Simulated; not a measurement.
Misses of the computed equilibrium volume against measured values for 8 crystals, in order of the measured value (5.91 to 30.32 Å³/atom). Calculated with an electronic-structure code for static lattices; spin-orbit coupling is off unless named.

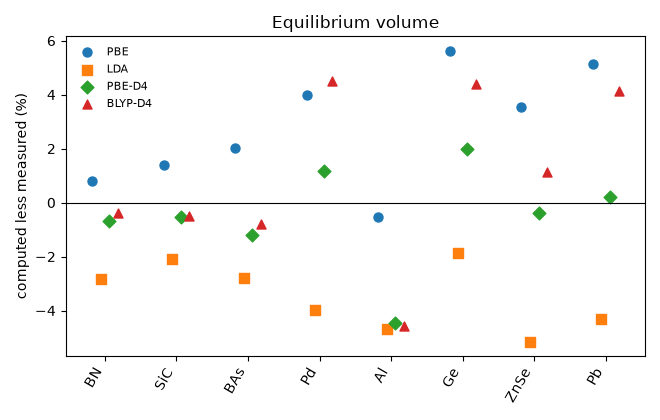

Q: Which level lies closest to the measurements, and where is the worst miss?

A: PBE-D4 lies closest. Mean absolute errors: PBE-D4 1.3, BLYP-D4 2.5, PBE 2.9, LDA 3.5 %; mean signed errors: PBE +2.7, LDA -3.5, PBE-D4 -0.5, BLYP-D4 +1.0. The worst miss is PBE on Ge (+5.6). Measured values as reported or quoted in COD entry, doi:10.1063/1.1698520; arxiv:1906.04101; arxiv:2204.14071; COD entry, doi:10.1107/S0021889875010965; pmc:9320402, doi:10.3390/ma15145002; arxiv:cond-mat/0702656; pmc:9505936, doi:10.3390/ma15186229.

Run times: 32 timed runs behind this needed 3.7 s to 3 min of wall time each (median 23 s), on one thread of various AMD EPYC, Arm Neoverse and Intel Xeon processors. The hosts were shared, so the times are rough. The program was a development build.
